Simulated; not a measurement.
Start from this file.

```xyz
8
Lattice="5.5399 0.0000 0.0000 0.0000 5.5399 0.0000 0.0000 0.0000 5.5399" Properties=species:S:1:pos:R:3 pbc="T T T"
In    0.0000    0.0000    0.0000
P     2.7699    0.0000    0.0000
In    0.0000    2.7699    2.7699
P     2.7699    2.7699    2.7699
In    2.7699    0.0000    2.7699
P     0.0000    0.0000    2.7699
In    2.7699    2.7699    0.0000
P     0.0000    2.7699    0.0000
```

What structure is this?

Answer. The formula is InP. The structure has Fm-3m (No. 225) symmetry and a face-centred cubic lattice. Structure type: rock salt (NaCl type). Cell content 4 In, 4 P; Z = 4. Each In atom has six P in an octahedral arrangement at 2.77 Å around it. About every P there are six In in an octahedral arrangement at 2.77 Å. The bonds build a three-dimensional framework.

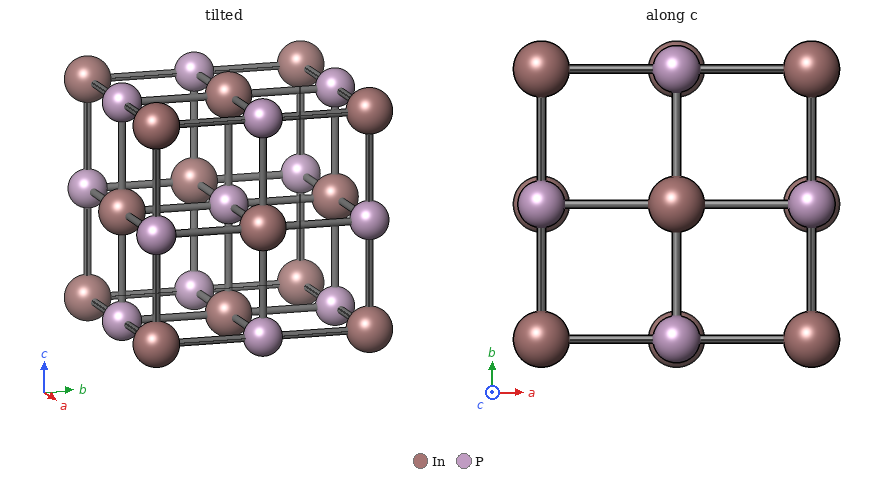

View slightly off an axis and along the c axis, drawn as a ball-and-stick model. One conventional unit cell is framed, with atoms on its boundary repeated.

The structure was taken from a structure as deposited in the Crystallography Open Database. Earlier steps of the study may have refined or changed the cell and positions. It was run through an electronic-structure code as a DFT input.

Cost: the PBE phonon run behind this needed 19 s on 8 threads of AMD EPYC 9R45 (Zen 5), with a peak memory of 1.9 GiB. The command was `dft run input.yaml --threads 8 --pin off --max-ram 15360MiB --backend cpu --events-out ev --progress --plain --runs-dir out`. The host was shared, and the program was a development build.
